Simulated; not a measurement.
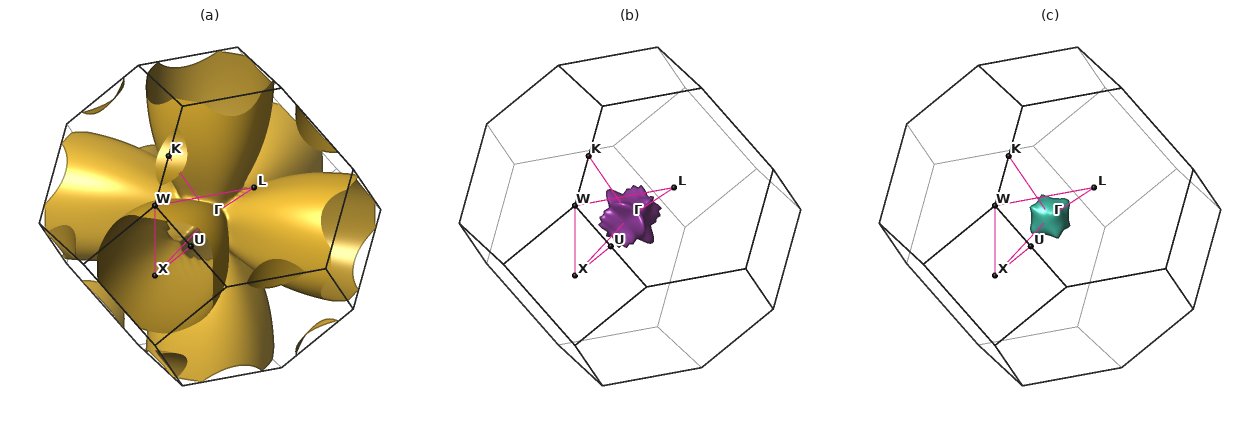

A computed Fermi surface in the first Brillouin zone. Each panel holds one band. The brighter face of a sheet looks towards empty states.

Which Bravais lattice has this zone?

Face-centred cubic.

What do the sheets look like?

Panel (a): an open network that joins neighbouring zones in all directions (the band is filled at Γ and X and empty at L).
Panel (b): one electron pocket centred at Γ (0.47 % of the zone).
Panel (c): one electron pocket centred at Γ (0.24 % of the zone).

The surface was computed for YS (Fm-3m); other compounds with the same structure and electron count can look alike.

These are results of an electronic-structure code, DFT PBEsol, scalar-relativistic, plane waves, PAW; levels and slopes on a dense k mesh at the converged density, not measurements. No spin polarisation. k mesh for the levels: 34×34×34. Unrelaxed database geometry.

Spin-orbit coupling is left out; with Y it can split, shift or remove sheets. Necks and pockets thinner than about two mesh steps aren't resolved, so separate pockets may in truth be joined.

Time and hardware: the run behind this (2 atoms in its input) took 22 s of wall time on one thread of Arm Neoverse V2, with a peak memory of 0.55 GiB. Launch command: `dft run input.yaml --threads 1 --pin off --max-ram 3072MiB --backend cpu --events-out ev --progress --plain --runs-dir out`. The host was shared with other jobs. The program was a development build.
